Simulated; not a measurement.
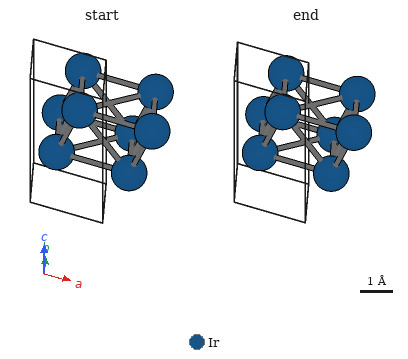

The structure of solid Ir (set up in P6_3/mmc) before (left) and after (right) a relaxation, at one scale.

The picture is a ball-and-stick view of the cell of the calculation, repeated 2 × 2 × 1 with one cell outlined, seen from a free direction.

The run lets cell and atoms move.

Method: Kohn-Sham DFT of a periodic cell, PBEsol with D3(BJ), built-in PAW.

The input:
```yaml
crystal:
  lattice:
    - [2.7513778946, 0.0, 0.0]
    - [-1.3756889473, 2.3827631521, 0.0]
    - [0.0, 0.0, 4.46229]
  atoms:
    - { symbol: Ir, position: [0.3333333333, 0.6666666667, 0.25] }
    - { symbol: Ir, position: [0.6666666667, 0.3333333333, 0.75] }
hamiltonian:
  xc: pbesol
  pseudopotentials: { kind: paw }
  dispersion: d3bj
kpoints:
  mp_grid: { grid: [11, 11, 6] }
scf:
  occupations: { method: fermi_dirac, width: 0.05 }
output:
  forces: true
  stress: true
  eigenvalues: true
  write_density: true
  write_potential: true
  elf: true
  volumetric_format: npy
relax:
  f_tol: 0.01
  max_steps: 40
  cell: { stress_tol: 0.05 }
```

Command:
```bash
dft run input.yaml --threads 2 --pin off --max-ram 5632MiB --backend cpu --events-out ev --progress --plain --runs-dir out
```

Describe what moved and what it gained.

The atoms keep their places relative to the cell (all moves are under 0.005 Å). Cell: a = b 2.751 → 2.700 Å (−1.9 %), c 4.462 → 4.379 Å (−1.9 %). Volume −5.5 %. Among the contacts that change: Ir–Ir 2.751 → 2.700 Å, Ir–Ir 2.739 → 2.688 Å. The space group stays P6_3/mmc (No. 194). After 3 accepted moves (5 points after the start) the energy has fallen by 53.0 meV per atom. All forces vanish by symmetry, so only the cell relaxes. Pressure: −19.99 GPa at the start and 0.04 GPa at the end. The line search rejected the trial step at point 1 of the run, counted from 0. The SCF was repeated once at an unchanged geometry on a basis and grid sized afresh for the cell, which shifted the energy by 0.4 meV per atom at most. At step 1 the optimiser overshot: the energy rose above the start, and later steps came back.

The PBEsol+D3(BJ) cell relaxation behind this (2 atoms in its input) needed 5.8 s of wall time on 2 threads of Arm Neoverse V2, with a peak memory of 0.32 GiB. The host was shared with other jobs. The program was a development build.
